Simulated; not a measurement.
**Ti₂AlC: geometry relaxation (part 1 of 2)**

Ti₂AlC (P6₃/mmc, 8 atoms in the cell), computed with DFT PBEsol, scalar-relativistic, plane waves, PAW, no spin polarisation.

The structure derives from a Materials Project entry. It belongs to a series of runs on one base structure; here: relaxed under PBEsol. Figures and captions count atoms from 1; the log counts them from 0 in places.

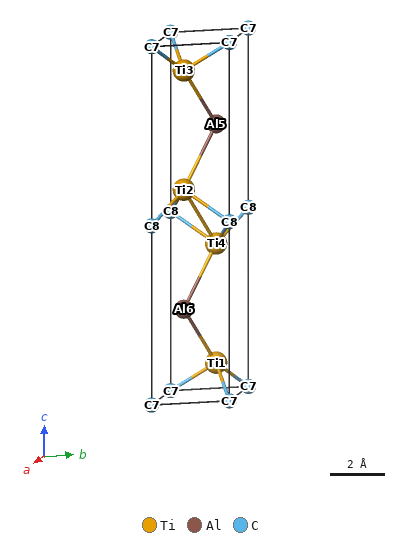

The input geometry (ball-and-stick view of the cell of the calculation, seen slightly off an axis; atoms are numbered from 1 in the order of the input).

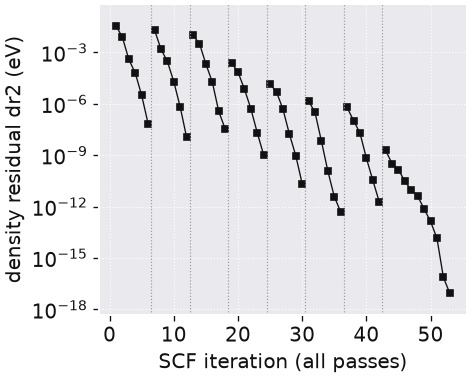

Convergence of the self-consistent field: density residual dr2 against the SCF iteration. The dotted lines part the SCF passes of the relaxation: geometry steps, rejected trials and re-solves on a re-selected basis. The 8 passes take 6 to 11 iterations each, 53 in all.

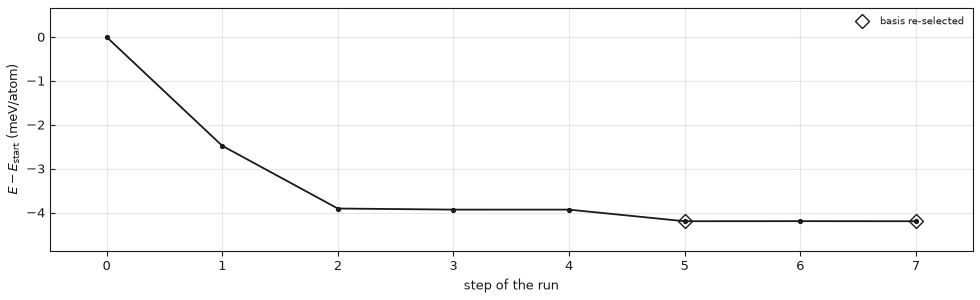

Progress of the relaxation, step by step (the first geometry is step 0 here and step 1 in the log).

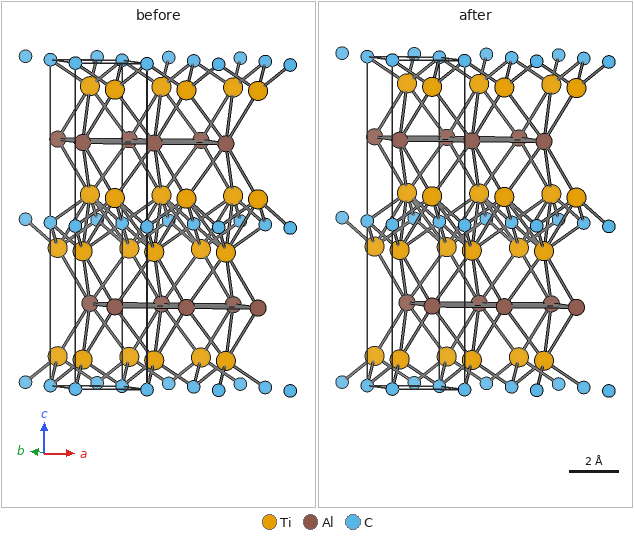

Before (left) and after (right) the relaxation, at one scale (ball-and-stick view of the cell of the calculation, repeated 3 × 2 × 1, seen at an oblique angle). No atom moves by more than 0.005 Å relative to the cell. Cell: a = b 3.013 → 3.036 Å (+0.8 %), c 13.523 → 13.649 Å (+0.9 %). Volume +2.5 %. Among the contacts that change: Ti1–Al6 2.843 → 2.870 Å, Al5–Al5 3.013 → 3.036 Å, Ti1–Ti3 2.855 → 2.876 Å, Ti1–C7 2.075 → 2.091 Å. The space group stays P6_3/mmc (No. 194). The energy falls by 4.2 meV per atom in 5 geometry steps. The largest force component goes from 0.2 to 0.0002 eV/Å. Pressure: 4.25 GPa at the start and 0.00 GPa at the end. The energy change given includes the shifts at the re-selections in mid-walk, which come without any move. A last SCF at the same geometry on a re-selected plane-wave basis shifts the energy by next to nothing (0.0 meV per atom). (Atoms are counted from 1 in the order of the input.)

These pictures come from the run below.

The input
```yaml
crystal:
  lattice:
    - [3.0130052393, 0.0, 0.0]
    - [-1.5065026196, 2.609339079, 0.0]
    - [0.0, 0.0, 13.5233498239]
  atoms:
    - { symbol: Ti, position: [0.3333333333, 0.6666666667, 0.0837077121] }
    - { symbol: Ti, position: [0.6666666667, 0.3333333333, 0.5837077121] }
    - { symbol: Ti, position: [0.6666666667, 0.3333333333, 0.9162922879] }
    - { symbol: Ti, position: [0.3333333333, 0.6666666667, 0.4162922879] }
    - { symbol: Al, position: [0.3333333333, 0.6666666667, 0.75] }
    - { symbol: Al, position: [0.6666666667, 0.3333333333, 0.25] }
    - { symbol: C, position: [0.0, 0.0, 0.0] }
    - { symbol: C, position: [0.0, 0.0, 0.5] }
basis:
  ecutwfc: 420
kpoints:
  mp_grid: { grid: [12, 12, 4] }
hamiltonian:
  xc: pbesol
scf:
  occupations: { method: fermi_dirac, width: 0.15 }
output:
  forces: true
  stress: true
  eigenvalues: true
relax:
  adjacent_minimum: "off"
  f_tol: 0.001
  max_steps: 60
  cell: { stress_tol: 0.01 }
```

Run as:
```bash
dft run input.yaml --threads 2 --pin off --max-ram 6144MiB --backend cpu --events-out ev --progress --plain --runs-dir out
```

Output
```
band count auto-derived: 40 (N_el = 62.0; filled up to band 31; 39 by the electrons, moments and atoms)
Engine: dft, x86_64-unknown-linux-gnu
Pseudopotentials: kind: paw
Pseudopotential: Ti, paw, valence charge 12, recommended cutoff 420 eV (normal), Ti.paw
Pseudopotential: Al, paw, valence charge 3, recommended cutoff 420 eV (normal), Al.paw
Pseudopotential: C, paw, valence charge 4, recommended cutoff 420 eV (normal), C.paw
Functional definition: PBEsol
  exchange = pbesol_x
  correlation = pbesol_c
Crystal: 8 atoms, lattice volume = 106.320 Å³
Basis set: ecut = 420 eV, 1989 PW (Γ), exchange–correlation on 48×48×192 points (8 copies of the dense FFT grid, shifted against one another)
Bands: 40, of which v1, the nominal top of the filled ones, is band 31 counted from 1 (30 counted from 0)
Symmetry: 24 space group operations
Space group: P63/mmc (ITA 194), of the structure as read, at distance tolerance 4.7e-5 Å
k-points: 57 of 576
Non-local potential: Ti, projectors of the file, l = 0: 3, l = 1: 2, l = 2: 3, l = 3: 1
Non-local potential: Al, projectors of the file, l = 0: 2, l = 1: 2, l = 2: 1
Non-local potential: C, projectors of the file, l = 0: 2, l = 1: 2, l = 2: 1
PAW form: soft (Blöchl's): semilocal exchange-correlation on the pseudo side does not see the compensation charge
PAW frozen core: Ti, regenerated for the run's functional, and the local potential with it (the file was generated under x = pbe(κ = 0.804, μ = 0.2195149727645171), c = pbe(β = 0.06672455060314922))
PAW frozen core: Al, regenerated for the run's functional, and the local potential with it (the file was generated under x = pbe(κ = 0.804, μ = 0.2195149727645171), c = pbe(β = 0.06672455060314922))
PAW frozen core: C, regenerated for the run's functional, and the local potential with it (the file was generated under x = pbe(κ = 0.804, μ = 0.2195149727645171), c = pbe(β = 0.06672455060314922))
PAW one-centre angular grid: Ti, 590 points (default); XC on 64 Gauss nodes
PAW one-centre angular grid: Al, 110 points (default); XC on 64 Gauss nodes
PAW one-centre angular grid: C, 110 points (default); XC on 64 Gauss nodes
Initial density: superposition of atomic densities (neutral atoms: chi_scale 0, normalization atom), corrected by the library's trained network
Initial wavefunctions: pseudopotential atomic-orbital guess
Functional: x = pbesol(κ = 0.804, μ = 0.12345679012345678), c = pbesol(β = 0.046)
SCF iter   1: F=—  HF=-11444.234899 eV  |F-HF|=—  |Δ(HF+E_count)|=         —  Δρ=6.09e-3  dr2=3.63e-2  ethr=1.77e-3  ⟨swp⟩=5.7  Hψ=9285  notcnv=0
preconditioner: auto → Kerker (q_TF=auto, 2.494 Å⁻¹)  [metal: Δε(μ)=0.035 eV  Ē_g=5.715 eV  σ=0.150 eV  W_gap=0.06  n_scr=28 (ndim 8)  ℏωp=19.7 eV  f_vac=0.000  D(μ)=3.00/eV (n_scr^D=8)]
SCF iter   2: F=—  HF=-11444.225030 eV  |F-HF|=—  |Δ(HF+E_count)|=   9.87e-3  Δρ=2.64e-3  dr2=7.46e-3  ethr=5.85e-5  ⟨swp⟩=2.6  Hψ=4107  notcnv=0
SCF iter   3: F=—  HF=-11444.222892 eV  |F-HF|=—  |Δ(HF+E_count)|=   2.14e-3  Δρ=5.67e-4  dr2=3.85e-4  ethr=1.20e-5  ⟨swp⟩=2.0  Hψ=3136  notcnv=0
SCF iter   4: F=—  HF=-11444.222811 eV  |F-HF|=—  |Δ(HF+E_count)|=   8.13e-5  Δρ=1.75e-4  dr2=6.21e-5  ethr=6.21e-7  ⟨swp⟩=2.0  Hψ=2997  notcnv=0
SCF iter   5: F=—  HF=-11444.222695 eV  |F-HF|=—  |Δ(HF+E_count)|=   1.16e-4  Δρ=3.05e-5  dr2=3.05e-6  ethr=1.00e-7  ⟨swp⟩=2.0  Hψ=2937  notcnv=0
SCF iter   6: F=-11444.222694 eV  HF=-11444.222694 eV  |F-HF|=5.02e-8  |Δ(HF+E_count)|=   4.57e-7  Δρ=7.22e-6  dr2=6.84e-8  ethr=1.61e-10  ⟨swp⟩=3.8  Hψ=8717  notcnv=0
SCF 1 converged in 6 iterations: F = -11444.222694 eV  dr2 = 6.84e-8
  greatest PAW one-centre occupation: 0.999 electrons in one spin orbital (limit 2), on the Ti atom at site 3 (counted from 0), in its partial waves of l = 0
relax step   1: F+E_penalty+E_count = -11444.22269414 eV  Δ(F+E_penalty+E_count) = +0.000e0 eV  max|allowed force component| = 2.032e-1 eV/Å  Δτ_max = 0.0000 Å  P = +4.251 GPa  Ω = 106.320 Å³  (6 SCF iters, dr2 threshold 1.00e-7 eV, accepted)
Crystal: 8 atoms, lattice volume = 110.038 Å³
Basis set: ecut = 420 eV, 2157 PW (Γ), exchange–correlation on 48×48×192 points (8 copies of the dense FFT grid, shifted against one another)
Initial density: handed on by an earlier stage of this run
Initial wavefunctions: those handed on with the density
iter 1 solved again at ethr=3.14e-5 eV; its pass at ethr=3.10e-3 eV (dr2=1.95e-2 eV) is discarded
SCF iter   1: F=—  HF=-11444.247198 eV  |F-HF|=—  |Δ(HF+E_count)|=         —  Δρ=4.00e-3  dr2=2.03e-2  ethr=3.14e-5  ⟨swp⟩=1.0  Hψ=11305  notcnv=0
preconditioner: auto → Kerker (q_TF=auto, 2.480 Å⁻¹)  [metal: Δε(μ)=0.033 eV  Ē_g=5.558 eV  σ=0.150 eV  W_gap=0.05  n_scr=28 (ndim 8)  ℏωp=19.4 eV  f_vac=0.000  D(μ)=3.14/eV (n_scr^D=8)]
SCF iter   2: F=—  HF=-11444.242939 eV  |F-HF|=—  |Δ(HF+E_count)|=   4.26e-3  Δρ=1.22e-3  dr2=1.54e-3  ethr=3.14e-5  ⟨swp⟩=2.0  Hψ=3087  notcnv=0
SCF iter   3: F=—  HF=-11444.242682 eV  |F-HF|=—  |Δ(HF+E_count)|=   2.57e-4  Δρ=4.91e-4  dr2=2.96e-4  ethr=2.48e-6  ⟨swp⟩=2.0  Hψ=2948  notcnv=0
SCF iter   4: F=—  HF=-11444.242529 eV  |F-HF|=—  |Δ(HF+E_count)|=   1.53e-4  Δρ=9.00e-5  dr2=1.96e-5  ethr=4.77e-7  ⟨swp⟩=2.0  Hψ=2953  notcnv=0
iter 5 did not close the SCF: its close was put off for the readings that it lacked (scf_convergence_deferred on its scf_iter line)
SCF iter   5: F=-11444.242524 eV  HF=-11444.242524 eV  |F-HF|=3.26e-7  |Δ(HF+E_count)|=   5.15e-6  Δρ=2.62e-5  dr2=6.41e-7  ethr=3.17e-8  ⟨swp⟩=2.0  Hψ=3003  notcnv=0
SCF iter   6: F=-11444.242524 eV  HF=-11444.242524 eV  |F-HF|=3.47e-9  |Δ(HF+E_count)|=   5.29e-8  Δρ=3.27e-6  dr2=1.09e-8  ethr=1.03e-9  ⟨swp⟩=2.9  Hψ=8196  notcnv=0
SCF 2 converged in 6 iterations: F = -11444.242524 eV  dr2 = 1.09e-8
relax step   2: F+E_penalty+E_count = -11444.24252402 eV  Δ(F+E_penalty+E_count) = -1.983e-2 eV  max|allowed force component| = 2.242e-1 eV/Å  Δτ_max = 0.0174 Å  P = -0.808 GPa  Ω = 110.038 Å³  energy of the carried Pulay correction = -2.675e-3 eV  (6 SCF iters, dr2 threshold 8.00e-7 eV, accepted)
Crystal: 8 atoms, lattice volume = 108.962 Å³
Basis set: ecut = 420 eV, 2121 PW (Γ), exchange–correlation on 48×48×192 points (8 copies of the dense FFT grid, shifted against one another)
iter 1 solved again at ethr=1.52e-5 eV; its pass at ethr=3.10e-3 eV (dr2=9.44e-3 eV) is discarded
SCF iter   1: F=—  HF=-11444.255748 eV  |F-HF|=—  |Δ(HF+E_count)|=         —  Δρ=1.77e-3  dr2=9.69e-3  ethr=1.52e-5  ⟨swp⟩=1.7  Hψ=10772  notcnv=0
preconditioner: auto → Kerker (q_TF=auto, 2.484 Å⁻¹)  [metal: Δε(μ)=0.031 eV  Ē_g=5.603 eV  σ=0.150 eV  W_gap=0.05  n_scr=28 (ndim 8)  ℏωp=19.5 eV  f_vac=0.000  D(μ)=3.13/eV (n_scr^D=8)]
SCF iter   2: F=—  HF=-11444.254656 eV  |F-HF|=—  |Δ(HF+E_count)|=   1.09e-3  Δρ=8.93e-4  dr2=3.30e-3  ethr=1.52e-5  ⟨swp⟩=1.3  Hψ=2315  notcnv=0
SCF iter   3: F=—  HF=-11444.254124 eV  |F-HF|=—  |Δ(HF+E_count)|=   5.32e-4  Δρ=2.39e-4  dr2=2.07e-4  ethr=5.33e-6  ⟨swp⟩=2.0  Hψ=2615  notcnv=0
SCF iter   4: F=—  HF=-11444.253970 eV  |F-HF|=—  |Δ(HF+E_count)|=   1.54e-4  Δρ=9.07e-5  dr2=1.86e-5  ethr=3.33e-7  ⟨swp⟩=2.1  Hψ=3057  notcnv=0
iter 5 did not close the SCF: its close was put off for the readings that it lacked (scf_convergence_deferred on its scf_iter line)
SCF iter   5: F=-11444.253965 eV  HF=-11444.253965 eV  |F-HF|=5.44e-8  |Δ(HF+E_count)|=   4.25e-6  Δρ=2.39e-5  dr2=3.61e-7  ethr=3.00e-8  ⟨swp⟩=2.0  Hψ=3137  notcnv=0
SCF iter   6: F=-11444.253965 eV  HF=-11444.253965 eV  |F-HF|=2.08e-8  |Δ(HF+E_count)|=   8.20e-9  Δρ=5.07e-6  dr2=3.42e-8  ethr=5.83e-10  ⟨swp⟩=3.1  Hψ=8261  notcnv=0
SCF 3 converged in 6 iterations: F = -11444.253965 eV  dr2 = 3.42e-8
relax step   3: F+E_penalty+E_count = -11444.25396526 eV  Δ(F+E_penalty+E_count) = -1.144e-2 eV  max|allowed force component| = 3.432e-2 eV/Å  Δτ_max = 0.0134 Å  P = +0.068 GPa  Ω = 108.962 Å³  energy of the carried Pulay correction = -1.911e-3 eV  (6 SCF iters, dr2 threshold 8.00e-7 eV, accepted)
Crystal: 8 atoms, lattice volume = 108.933 Å³
iter 1 solved again at ethr=3.97e-7 eV; its pass at ethr=3.10e-3 eV (dr2=2.46e-4 eV) is discarded
SCF iter   1: F=—  HF=-11444.254319 eV  |F-HF|=—  |Δ(HF+E_count)|=         —  Δρ=2.96e-4  dr2=2.45e-4  ethr=3.97e-7  ⟨swp⟩=2.2  Hψ=10451  notcnv=0
preconditioner: auto → Kerker (q_TF=auto, 2.484 Å⁻¹)  [metal: Δε(μ)=0.029 eV  Ē_g=5.597 eV  σ=0.150 eV  W_gap=0.05  n_scr=28 (ndim 8)  ℏωp=19.5 eV  f_vac=0.000  D(μ)=3.15/eV (n_scr^D=8)]
SCF iter   2: F=—  HF=-11444.254294 eV  |F-HF|=—  |Δ(HF+E_count)|=   2.55e-5  Δρ=1.34e-4  dr2=7.03e-5  ethr=3.95e-7  ⟨swp⟩=1.4  Hψ=2334  notcnv=0
SCF iter   3: F=—  HF=-11444.254169 eV  |F-HF|=—  |Δ(HF+E_count)|=   1.24e-4  Δρ=3.68e-5  dr2=7.30e-6  ethr=1.13e-7  ⟨swp⟩=1.8  Hψ=2456  notcnv=0
SCF iter   4: F=—  HF=-11444.254168 eV  |F-HF|=—  |Δ(HF+E_count)|=   1.39e-6  Δρ=1.30e-5  dr2=5.16e-7  ethr=1.18e-8  ⟨swp⟩=2.0  Hψ=3019  notcnv=0
iter 5 did not close the SCF: its close was put off for the readings that it lacked (scf_convergence_deferred on its scf_iter line)
SCF iter   5: F=-11444.254168 eV  HF=-11444.254168 eV  |F-HF|=1.01e-8  |Δ(HF+E_count)|=   1.12e-7  Δρ=5.16e-6  dr2=2.06e-8  ethr=8.33e-10  ⟨swp⟩=2.2  Hψ=3030  notcnv=0
SCF iter   6: F=-11444.254168 eV  HF=-11444.254168 eV  |F-HF|=6.95e-10  |Δ(HF+E_count)|=   5.03e-9  Δρ=8.00e-7  dr2=1.02e-9  ethr=3.33e-11  ⟨swp⟩=2.1  Hψ=7089  notcnv=0
SCF 4 converged in 6 iterations: F = -11444.254168 eV  dr2 = 1.02e-9
relax step   4: F+E_penalty+E_count = -11444.25416795 eV  Δ(F+E_penalty+E_count) = -2.027e-4 eV  max|allowed force component| = 5.332e-3 eV/Å  Δτ_max = 0.0017 Å  P = +0.021 GPa  Ω = 108.933 Å³  energy of the carried Pulay correction = -1.890e-3 eV  (6 SCF iters, dr2 threshold 7.36e-8 eV, accepted)
Crystal: 8 atoms, lattice volume = 108.941 Å³
iter 1 solved again at ethr=2.41e-8 eV; its pass at ethr=3.10e-3 eV (dr2=1.49e-5 eV) is discarded
SCF iter   1: F=—  HF=-11444.254283 eV  |F-HF|=—  |Δ(HF+E_count)|=         —  Δρ=5.02e-5  dr2=1.44e-5  ethr=2.41e-8  ⟨swp⟩=2.6  Hψ=10479  notcnv=0
preconditioner: auto → Kerker (q_TF=auto, 2.484 Å⁻¹)  [metal: Δε(μ)=0.030 eV  Ē_g=5.597 eV  σ=0.150 eV  W_gap=0.05  n_scr=28 (ndim 8)  ℏωp=19.5 eV  f_vac=0.000  D(μ)=3.15/eV (n_scr^D=8)]
SCF iter   2: F=—  HF=-11444.254171 eV  |F-HF|=—  |Δ(HF+E_count)|=   1.12e-4  Δρ=2.44e-5  dr2=4.86e-6  ethr=2.32e-8  ⟨swp⟩=1.0  Hψ=2280  notcnv=0
SCF iter   3: F=—  HF=-11444.254170 eV  |F-HF|=—  |Δ(HF+E_count)|=   7.93e-7  Δρ=9.32e-6  dr2=4.92e-7  ethr=7.84e-9  ⟨swp⟩=1.7  Hψ=2478  notcnv=0
SCF iter   4: F=—  HF=-11444.254170 eV  |F-HF|=—  |Δ(HF+E_count)|=   9.42e-8  Δρ=2.64e-6  dr2=1.74e-8  ethr=7.94e-10  ⟨swp⟩=2.0  Hψ=3019  notcnv=0
iter 5 did not close the SCF: its close was put off for the readings that it lacked (scf_convergence_deferred on its scf_iter line)
SCF iter   5: F=-11444.254170 eV  HF=-11444.254170 eV  |F-HF|=5.24e-10  |Δ(HF+E_count)|=   3.83e-9  Δρ=9.82e-7  dr2=9.42e-10  ethr=2.81e-11  ⟨swp⟩=2.0  Hψ=3133  notcnv=0
SCF iter   6: F=-11444.254170 eV  HF=-11444.254170 eV  |F-HF|=7.28e-12  |Δ(HF+E_count)|=  1.82e-10  Δρ=1.60e-7  dr2=2.16e-11  ethr=1.52e-12  ⟨swp⟩=1.6  Hψ=6619  notcnv=0
SCF 5 converged in 6 iterations: F = -11444.254170 eV  dr2 = 2.16e-11
relax step   5: F+E_penalty+E_count = -11444.25417037 eV  Δ(F+E_penalty+E_count) = -2.425e-6 eV  max|allowed force component| = 5.507e-4 eV/Å  Δτ_max = 0.0001 Å  P = -0.002 GPa  Ω = 108.941 Å³  energy of the carried Pulay correction = -1.896e-3 eV  (6 SCF iters, dr2 threshold 1.49e-8 eV, accepted)
Initial wavefunctions: pseudopotential atomic-orbital guess (no wavefunctions were taken with the density)
iter 1 solved again at ethr=3.26e-8 eV; its pass at ethr=3.10e-3 eV (dr2=2.02e-5 eV) is discarded
SCF iter   1: F=—  HF=-11444.256400 eV  |F-HF|=—  |Δ(HF+E_count)|=         —  Δρ=1.75e-4  dr2=1.46e-6  ethr=3.26e-8  ⟨swp⟩=3.3  Hψ=14480  notcnv=0
SCF iter   2: F=—  HF=-11444.256286 eV  |F-HF|=—  |Δ(HF+E_count)|=   1.14e-4  Δρ=8.91e-5  dr2=3.14e-7  ethr=2.35e-9  ⟨swp⟩=2.0  Hψ=2941  notcnv=0
SCF iter   3: F=—  HF=-11444.256284 eV  |F-HF|=—  |Δ(HF+E_count)|=   1.53e-6  Δρ=8.37e-6  dr2=6.53e-9  ethr=5.06e-10  ⟨swp⟩=2.0  Hψ=2423  notcnv=0
SCF iter   4: F=—  HF=-11444.256284 eV  |F-HF|=—  |Δ(HF+E_count)|=   1.03e-8  Δρ=6.40e-7  dr2=1.17e-10  ethr=1.05e-11  ⟨swp⟩=2.6  Hψ=3893  notcnv=0
SCF iter   5: F=—  HF=-11444.256284 eV  |F-HF|=—  |Δ(HF+E_count)|=  3.64e-11  Δρ=1.21e-7  dr2=3.83e-12  ethr=1.00e-12  ⟨swp⟩=1.1  Hψ=2290  notcnv=0
SCF iter   6: F=-11444.256284 eV  HF=-11444.256284 eV  |F-HF|=0.00e0  |Δ(HF+E_count)|=  3.64e-12  Δρ=1.65e-8  dr2=4.88e-13  ethr=1.00e-12  ⟨swp⟩=5.0  Hψ=7675  notcnv=0
SCF 6 converged in 6 iterations: F = -11444.256284 eV  dr2 = 4.88e-13
```

Timing: a run of the PBEsol cell relaxation behind this (8 atoms in its input) took 26 s on 2 threads of AMD EPYC 9R45 (Zen 5), with a peak memory of 0.58 GiB. The host was shared, and the program was a development build.
